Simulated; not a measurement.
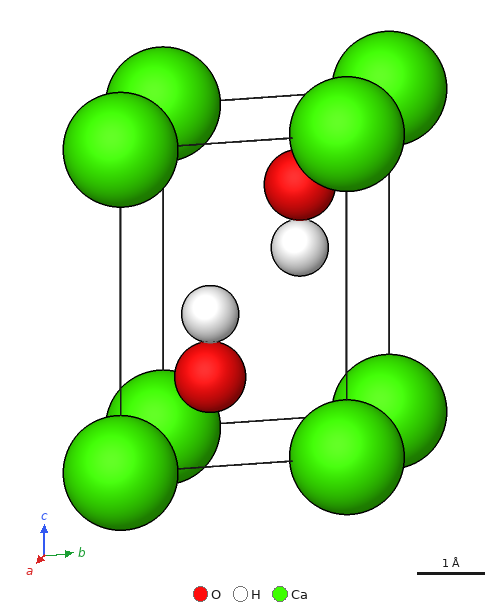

The crystal in a spheres-only representation, seen slightly off an axis. Atoms at the boundary of the simulation cell (the box) are drawn once for each face, edge or corner they touch.

```xyz
5
Lattice="3.6357 0.0000 0.0000 -1.8179 3.1486 0.0000 0.0000 0.0000 4.9749" Properties=species:S:1:pos:R:3 pbc="T T T"
O    -0.0002    2.0992    3.8103
O     1.8180    1.0494    1.1646
H    -0.0002    2.0992    2.8432
H     1.8180    1.0494    2.1318
Ca    0.0000    0.0000    0.0000
```

Computational set-up: DFT, PAW plane waves, PBE, 420 eV cutoff, k-points on an 8×8×5 grid, Fermi-Dirac smearing of 0.1 eV, no spin polarisation.

Question: Give the Bader charge of each element.

Answer: Ca +1.60 e; H +0.54 e; O -1.33 e.

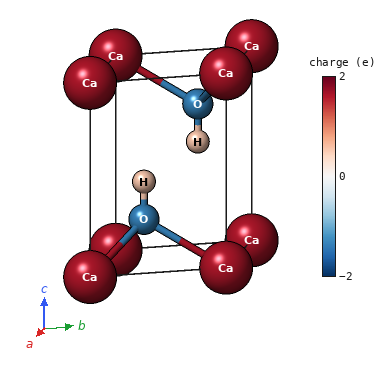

The atoms coloured by those charges.

The model is a structure as deposited in the Crystallography Open Database, scaled to 104.0 % of the listed volume; its atoms and cell weren't optimised. A calculation with the program used it as input.

Run time: the run behind this (5 atoms in its input) took 56 s on one thread (processor not recorded). The program was a development build.
